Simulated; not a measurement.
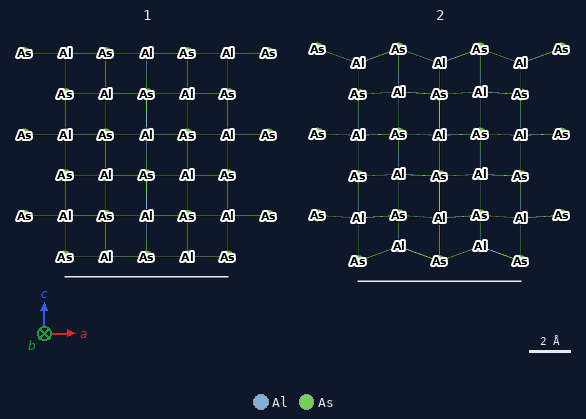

Two geometries of a slab of composition AlAs (cut from the F-43m phase), drawn at one scale. One is the start of a relaxation, the other its converged end. The picture is a ball-and-stick view of the 2 × 1 repeat of the cell, outlined in the plane, without the vacuum, seen along the b axis.

Theory: DFT PBE, scalar-relativistic, plane waves, PAW. (plane-wave cutoff 420 eV; k-point mesh 7 × 5 × 1; occupations gaussian; smearing width 0.05 eV; no spin polarisation; dipole correction; atoms relaxed in a fixed cell; force threshold 0.02 eV/Å; at most 60 steps)

Which geometry has the lower energy?

Answer. Structure 2 is the relaxed one. Case: (1 1 0) slab, atoms relaxed. The slab is the (1 1 0) face of AlAs. After 5 geometry steps the energy has fallen by 1.432 eV per cell of the calculation. Largest force component: 1.4 eV/Å at the start, 0.0044 eV/Å at the end. The largest moves relative to the layer's centre, 0.61 Å, are those of Al atoms. By element the largest moves are Al 0.61 Å, As 0.24 Å. The cell doesn't change. Some distances before and after: Al–As 2.480 → 2.444 Å, Al–As 2.480 → 2.509 Å. Among the angles between lasting bonds that change: Al–As–Al 109.5° → 88.7°, Al–As–Al 109.5° → 93.9°, As–Al–As 109.5° → 123.8°.

Time and hardware: the PBE relaxation behind this (12 atoms in its input) took 9.6 min (wall time) on one thread of Intel Xeon at 2.5 GHz (Skylake/Cascade Lake), with a peak memory of 0.84 GiB. Command: `dft run input.yaml --threads 1 --pin off --max-ram 2560MiB --backend cpu --events-out ev --progress --plain --runs-dir out`. The host was shared with other jobs. The program was a development build.
